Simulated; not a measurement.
# Run report: InF$_{3}$, geometry relaxation (part 2 of 2)

Continued. System: InF$_{3}$ (8 atoms in the cell). Method: DFT LDA, scalar-relativistic, plane waves, PAW, no spin polarisation; cutoff 420 eV, 6×6×6 k-mesh, Gaussian smearing of 0.02 eV. The structure derives from an entry of the Crystallography Open Database. It belongs to a series of runs on one base structure; here: volume × 0.97, shape and atoms relaxed.

Geometry of the input (Å; fractional positions):
```
2.5189  1.4543  4.7987
-2.5189  1.4543  4.7987
0.0000  -2.9086  4.7987
In 0.0000  0.0000  0.0000
In 0.5000  0.5000  0.5000
F  0.9037  0.5963  0.2500
F  0.2500  0.9037  0.5963
F  0.5963  0.2500  0.9037
F  0.0963  0.4037  0.7500
F  0.7500  0.0963  0.4037
F  0.4037  0.7500  0.0963
```

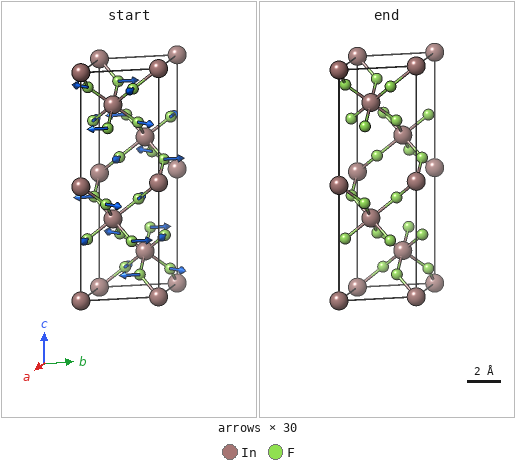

Fig. 1: Before (left) and after (right) the relaxation, at one scale (ball-and-stick view of the cell 3 times as large as that of the calculation, set on its symmetry axes, seen slightly off an axis). The blue arrows give the displacements (without the part carried along by the change of the cell), magnified 30 times. Over 3 geometry steps the energy falls by 32.8 meV per cell of the calculation. Largest force component: 0.22 eV/Å at the start, 0.0025 eV/Å at the end. Pressure: 4.14 GPa at the start and 0.88 GPa at the end. The largest moves relative to the cell, 0.046 Å, are those of F3, F4, F5, F6, F7 and F8. In stays in place. The drawn cell changes at constant volume: a = b 5.038 → 5.010 Å (−0.6 %), c 14.396 → 14.559 Å (+1.1 %). Distances before and after: In1–F3 2.038 → 2.057 Å. Among the angles that change: In1–F6–In2 135.3° → 133.2°. The space group stays R-3c (No. 167). The energy change given includes the shifts at the re-selections in mid-walk, which come without any move. A last SCF at the same geometry on a re-selected plane-wave basis shifts the energy by −0.3 meV per cell of the calculation. (Atoms are counted from 1 in the order of the input.)

```
basis re-selected at this cell: Δ(F+E_penalty+E_count) = -2.578e-4 eV, ΔP = +0.001 GPa vs the last step (what re-selecting the basis moved, of the pressure what is left beyond the Pulay correction that the steps carried, after the strain that the cell walked since its last selection, with what the two solves' SCF thresholds leave and, on support functions, any second-order correction that the steps lacked; it is no measure of the basis error at this ecutwfc). This SCF's stress stands 8.82e-2 GPa from its target on what of the cell is left free (relax.cell.stress_tol is 1.00e-1 GPa) and its largest allowed force component is 2.48e-3 eV/Å (relax.f_tol is 1.00e-2 eV/Å): within both
SCF converged after 4 iterations
Free energy (F): -15679.916460 eV
Harris-Foulkes:  -15679.916460 eV  (|F-HF|=9.09e-11)
Internal energy: -15679.916460 eV  (E = F + TS)
E sigma→0 (E₀):  -15679.916460 eV
Fermi energy:    4.380416 eV
--- Per-component energies (eV) ---
  E_band       = -338.596882
  E_kinetic    = 1723.585837
  E_local      = -5919.618433  (includes V_loc(G=0)·N_el)
  E_nonlocal   = 1207.003147
  E_hartree    = 2242.169544
  E_xc         = -887.260367
  E_vxc        = -799.042155  (∫ρ·V_xc dr)
  E_paw        = -9173.422772  (= ΣΔE_a)
  E_vpaw       = -1034.876753  (= ΣTr[D̂ρ^β])
  E_aug_tail   = 0.012377  (compensation charges beyond the density's cutoff)
  E_ewald      = -4873.634377
  E_core_change = 1.248583  (= ΣΔE_core)
  E_smearing   = -0.000000  (= −TS)
  E_closure    = 0.000000  (closes the sum)
  Σ components = -15679.916460   (vs F -15679.916460, Δ=0.00e0)
--- Forces (eV/Å), atoms counted from 1 ---
  atom   1  In    -0.00000000    -0.00000000     0.00000000
  atom   2  In     0.00000000     0.00000000     0.00000000
  atom   3  F     -0.00248328     0.00000000     0.00000000
  atom   4  F      0.00124164    -0.00215058    -0.00000000
  atom   5  F      0.00124164     0.00215058    -0.00000000
  atom   6  F      0.00248328    -0.00000000    -0.00000000
  atom   7  F     -0.00124164     0.00215058     0.00000000
  atom   8  F     -0.00124164    -0.00215058    -0.00000000
  max |Σ_I F_I| component: 1.30e-18 eV/Å
--- Stress (GPa, compression-positive) ---
        0.832746      -0.000000      -0.000000
       -0.000000       0.832746       0.000000
       -0.000000       0.000000       0.965080
  P = ⅓ Tr σ = 0.8769 GPa (8.769 kbar)
--- Band table (eV; the first three rows and the last of 32) ---
  k-point 0: bands = ["-18.0020", "-17.4413", "-17.4413", "-17.3213", "-17.1548", "-17.1548", "-8.6453", "-8.6453", "-8.1242", "-8.1242", "-8.0959", "-7.9084", "-7.8917", "-7.8917", "-7.2976", "-7.2976", "-3.0099", "-1.0643", "-1.0643", "-0.5645", "0.5531", "0.6135", "0.6565", "0.9670", "0.9670", "1.5551", "1.5551", "1.9146", "2.0411", "2.0411", "2.0585", "2.0585", "2.2495", "2.2495", "6.5112", "12.0789", "12.7863", "14.2387", "14.2387", "15.7060", "15.9038", "15.9038"]
  k-point 1: bands = ["-17.9449", "-17.4413", "-17.4290", "-17.3238", "-17.2024", "-17.1854", "-8.5688", "-8.5653", "-8.1093", "-8.1071", "-8.0804", "-7.9180", "-7.9066", "-7.9048", "-7.4136", "-7.4046", "-2.9310", "-1.2598", "-0.8633", "-0.5378", "0.4428", "0.7370", "0.8253", "1.0693", "1.1522", "1.3020", "1.5624", "1.8435", "1.9260", "1.9892", "2.0168", "2.0436", "2.1219", "2.2119", "6.9746", "11.5585", "13.1421", "13.8496", "14.3009", "15.3034", "15.6087", "16.0202"]
  k-point 2: bands = ["-17.7905", "-17.4462", "-17.3969", "-17.3495", "-17.3071", "-17.2597", "-8.3524", "-8.3464", "-8.0677", "-8.0622", "-8.0399", "-7.9507", "-7.9443", "-7.9418", "-7.6978", "-7.6810", "-2.6744", "-1.7272", "-0.4188", "-0.3185", "0.3986", "0.7136", "0.8543", "1.1189", "1.2808", "1.3170", "1.5503", "1.6267", "1.7378", "1.8972", "1.9542", "1.9645", "2.0870", "2.1228", "8.0375", "10.5021", "13.4595", "13.8043", "14.1071", "14.8678", "15.2500", "15.7474"]
  k-point 31: bands = ["-17.6752", "-17.6752", "-17.3027", "-17.3027", "-17.3027", "-17.3027", "-8.0542", "-8.0542", "-8.0542", "-8.0542", "-7.9985", "-7.9985", "-7.9894", "-7.9894", "-7.9894", "-7.9894", "-1.9571", "-1.9571", "0.1641", "0.1641", "0.1641", "0.1641", "0.8007", "0.8007", "1.0207", "1.0207", "1.5891", "1.5891", "1.5891", "1.5891", "2.1431", "2.1431", "2.1431", "2.1431", "8.9839", "8.9839", "14.3953", "14.3953", "15.0088", "15.0088", "15.0088", "15.0088"]
--- Relaxed structure (4 steps of the walk, 4 accepted, 2 SCFs on fresh bases) ---
  F+E_penalty+E_count = -15679.91646009 eV   max|allowed force component| = 2.483e-3 eV/Å   (the final SCF, on the basis selected at the relaxed cell)
  cell:  # Å, volume = 105.4740 Å³
    - [2.504758050337539, 1.4461227346172605, 4.853142418979006]
    - [-2.504758050337539, 1.4461227346172605, 4.853142418979006]
    - [-1.506961502432148e-35, -2.892245469234521, 4.853142418979006]
  atoms:
    - { symbol: In, position: [7.951323053008833e-20, -1.7886660242908668e-19, 9.935337189899836e-20] }
    - { symbol: In, position: [0.5000000000000001, 0.5000000000000001, 0.5000000000000001] }
    - { symbol: F, position: [0.9129517832732958, 0.5870482167267046, 0.25000000000000006] }
    - { symbol: F, position: [0.2500000000000001, 0.9129517832732957, 0.5870482167267046] }
    - { symbol: F, position: [0.5870482167267046, 0.2500000000000001, 0.9129517832732957] }
    - { symbol: F, position: [0.08704821672670449, 0.41295178327329557, 0.7500000000000002] }
    - { symbol: F, position: [0.7500000000000001, 0.0870482167267046, 0.41295178327329557] }
    - { symbol: F, position: [0.4129517832732956, 0.7500000000000001, 0.08704821672670454] }
```

### Trajectory as extended XYZ (Å, eV, eV/Å), 6 frames, from step=1 to step=6
```
8
Lattice="2.5189 1.4543 4.7987 -2.5189 1.4543 4.7987 0.0000 -2.9086 4.7987" Properties=species:S:1:pos:R:3:forces:R:3 step=1 energy=-15679.88339 pressure_GPa=4.14
In    0.0000    0.0000    0.0000    0.0000   0.0000   0.0000
In    0.0000    0.0000    7.1981    0.0000   0.0000   0.0000
F     0.7745    1.4543    8.3977    0.2238   0.0000   0.0000
F    -1.6467   -0.0564    8.3977   -0.1119   0.1938   0.0000
F     0.8722   -1.3979    8.3977   -0.1119  -0.1938   0.0000
F    -0.7745   -1.4543    5.9984   -0.2238   0.0000   0.0000
F     1.6467    0.0564    5.9984    0.1119  -0.1938   0.0000
F    -0.8722    1.3979    5.9984    0.1119   0.1938   0.0000
8
Lattice="2.5124 1.4506 4.8235 -2.5124 1.4506 4.8235 0.0000 -2.9011 4.8235" Properties=species:S:1:pos:R:3:forces:R:3 step=2 energy=-15679.91098 pressure_GPa=2.10
In    0.0000    0.0000    0.0000    0.0000   0.0000   0.0000
In    0.0000    0.0000    7.2352    0.0000   0.0000   0.0000
F     0.8013    1.4506    8.4411    0.0841   0.0000   0.0000
F    -1.6568   -0.0314    8.4411   -0.0420   0.0728   0.0000
F     0.8556   -1.4192    8.4411   -0.0420  -0.0728   0.0000
F    -0.8013   -1.4506    6.0294   -0.0841   0.0000   0.0000
F     1.6568    0.0314    6.0294    0.0420  -0.0728   0.0000
F    -0.8556    1.4192    6.0294    0.0420   0.0728   0.0000
8
Lattice="2.5073 1.4476 4.8434 -2.5073 1.4476 4.8434 0.0000 -2.8952 4.8434" Properties=species:S:1:pos:R:3:forces:R:3 step=3 energy=-15679.91554 pressure_GPa=0.88
In    0.0000    0.0000    0.0000    0.0000   0.0000   0.0000
In    0.0000    0.0000    7.2651    0.0000   0.0000   0.0000
F     0.8171    1.4476    8.4759   -0.0039   0.0000   0.0000
F    -1.6622   -0.0161    8.4759    0.0019  -0.0034   0.0000
F     0.8451   -1.4314    8.4759    0.0019   0.0034   0.0000
F    -0.8171   -1.4476    6.0542    0.0039   0.0000   0.0000
F     1.6622    0.0161    6.0542   -0.0019   0.0034   0.0000
F    -0.8451    1.4314    6.0542   -0.0019  -0.0034   0.0000
8
Lattice="2.5073 1.4476 4.8434 -2.5073 1.4476 4.8434 0.0000 -2.8952 4.8434" Properties=species:S:1:pos:R:3:forces:R:3 step=4 energy=-15679.91599 pressure_GPa=0.90
In    0.0000    0.0000    0.0000    0.0000   0.0000   0.0000
In    0.0000    0.0000    7.2651    0.0000   0.0000   0.0000
F     0.8171    1.4476    8.4759   -0.0038   0.0000   0.0000
F    -1.6622   -0.0161    8.4759    0.0019  -0.0032   0.0000
F     0.8451   -1.4314    8.4759    0.0019   0.0032   0.0000
F    -0.8171   -1.4476    6.0542    0.0038   0.0000   0.0000
F     1.6622    0.0161    6.0542   -0.0019   0.0032   0.0000
F    -0.8451    1.4314    6.0542   -0.0019  -0.0032   0.0000
8
Lattice="2.5048 1.4461 4.8531 -2.5048 1.4461 4.8531 0.0000 -2.8922 4.8531" Properties=species:S:1:pos:R:3:forces:R:3 step=5 energy=-15679.91620 pressure_GPa=0.88
In    0.0000    0.0000    0.0000    0.0000   0.0000   0.0000
In    0.0000    0.0000    7.2797    0.0000   0.0000   0.0000
F     0.8163    1.4461    8.4930   -0.0025   0.0000   0.0000
F    -1.6605   -0.0161    8.4930    0.0012  -0.0021   0.0000
F     0.8442   -1.4300    8.4930    0.0012   0.0021   0.0000
F    -0.8163   -1.4461    6.0664    0.0025   0.0000   0.0000
F     1.6605    0.0161    6.0664   -0.0012   0.0021   0.0000
F    -0.8442    1.4300    6.0664   -0.0012  -0.0021   0.0000
8
Lattice="2.5048 1.4461 4.8531 -2.5048 1.4461 4.8531 0.0000 -2.8922 4.8531" Properties=species:S:1:pos:R:3:forces:R:3 step=6 energy=-15679.91646 pressure_GPa=0.88
In    0.0000    0.0000    0.0000    0.0000   0.0000   0.0000
In    0.0000    0.0000    7.2797    0.0000   0.0000   0.0000
F     0.8163    1.4461    8.4930   -0.0025   0.0000   0.0000
F    -1.6605   -0.0161    8.4930    0.0012  -0.0022   0.0000
F     0.8442   -1.4300    8.4930    0.0012   0.0022   0.0000
F    -0.8163   -1.4461    6.0664    0.0025   0.0000   0.0000
F     1.6605    0.0161    6.0664   -0.0012   0.0022   0.0000
F    -0.8442    1.4300    6.0664   -0.0012  -0.0022   0.0000
```

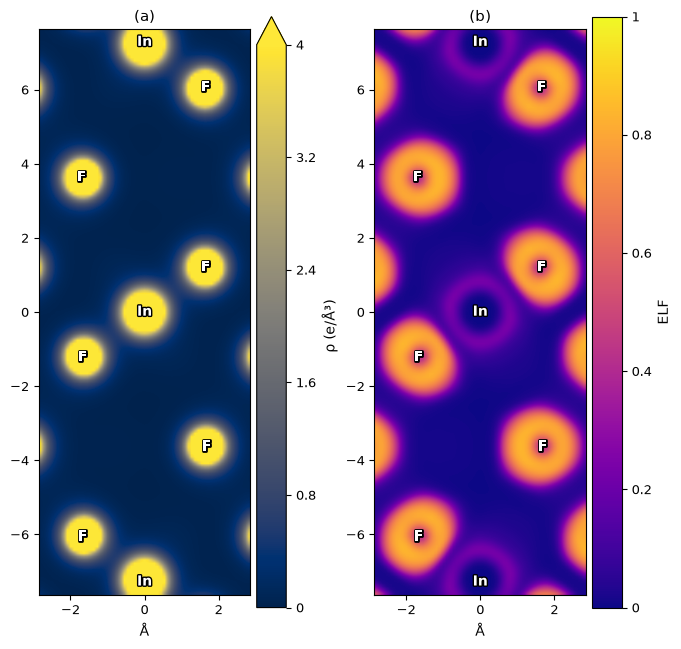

Fig. 2: (a) valence charge density (pseudo); (b) ELF on the (100) plane of the conventional cell. In–F (2.06 Å): ρ at the midpoint is about 0.58 e/Å³; the ELF peaks at about 0.80 in the valence shell of F, 0.6 Å from its nucleus, and drops to about 0.15 between the two atoms. Away from the nuclei the density in this plane falls to 0.01 e/Å³ at its lowest. In a PAW calculation such maps are meaningful between the atoms, not at the nuclei.

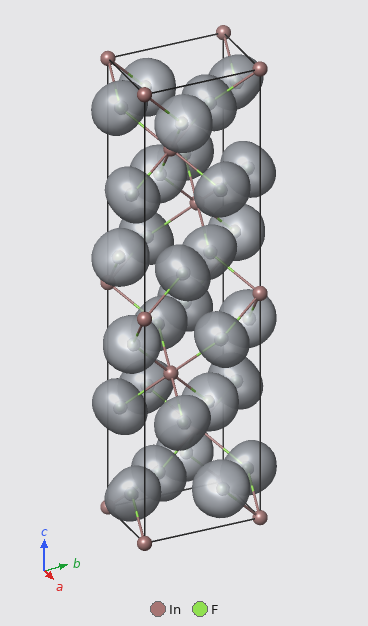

Fig. 3: Isosurface of the electron localisation function at 0.6 (grey), seen slightly off an axis. Only the valence region is drawn (cores and ρ < 0.01 e/Å³ removed). Sticks mark near contacts. The outline is the cell set on symmetry axes. Values along some short contacts: In–F (2.06 Å): the ELF peaks at about 0.80 in the valence shell of F, 0.6 Å from its nucleus, and drops to about 0.15 between the two atoms.

### Summary

| quantity | value |
| --- | --- |
| outcome | converged |
| space group (tolerance 0.01 Å) | R-3c (167) |
| electrons treated | 68 |
| free energy | −15679.9165 eV |
| Fermi energy | 4.380 eV |
| gap on the k-point mesh | 4.26 eV |
| pressure | 0.88 GPa |
| final volume | 105.47 Å³ |
| largest force (length of the vector) at the end | 0.002 eV/Å |
| final cell | a = 5.650 Å, b = 5.650 Å, c = 5.650 Å, α = 52.64°, β = 52.64°, γ = 52.64° |
| wall time | 51 s (CPU time 98 s) |
| peak memory | 0.47 GiB |

Hardware: 2 threads of AMD EPYC (Zen 3). The host was shared with other jobs. The program was a development build.
